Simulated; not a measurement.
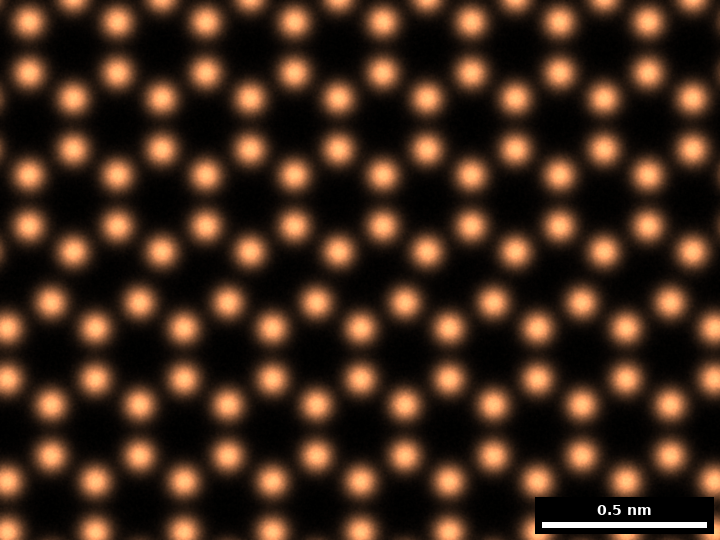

Z-contrast image of Ru (P6_3/mmc, No. 194) along [001]. The image is simulated as a sum over atoms of Z^1.8, blurred by a 0.74 Å probe (no channelling). The probe carries 15 % of its weight in a tail 2.5 times as wide. Shot noise was added.

One planar defect was built into the perfect crystal by geometry alone, without relaxation. Host structure: the end point of a relaxation with the program, DFT r2SCAN, scalar-relativistic, plane waves, PAW.

**Where does the periodic pattern break, and how?**

A planar fault (a stacking fault) runs horizontally about 8 Å below the top edge. The part above it is shifted along the boundary by 1/4 of the 2.70 Å repeat of the rows (0.7 Å to the right, the same as 2.0 Å to the left); both parts keep the same orientation.

Time and hardware: the r2SCAN cell relaxation behind this (2 atoms in its input) took 24 s on one thread (processor not recorded). The program was a development build.
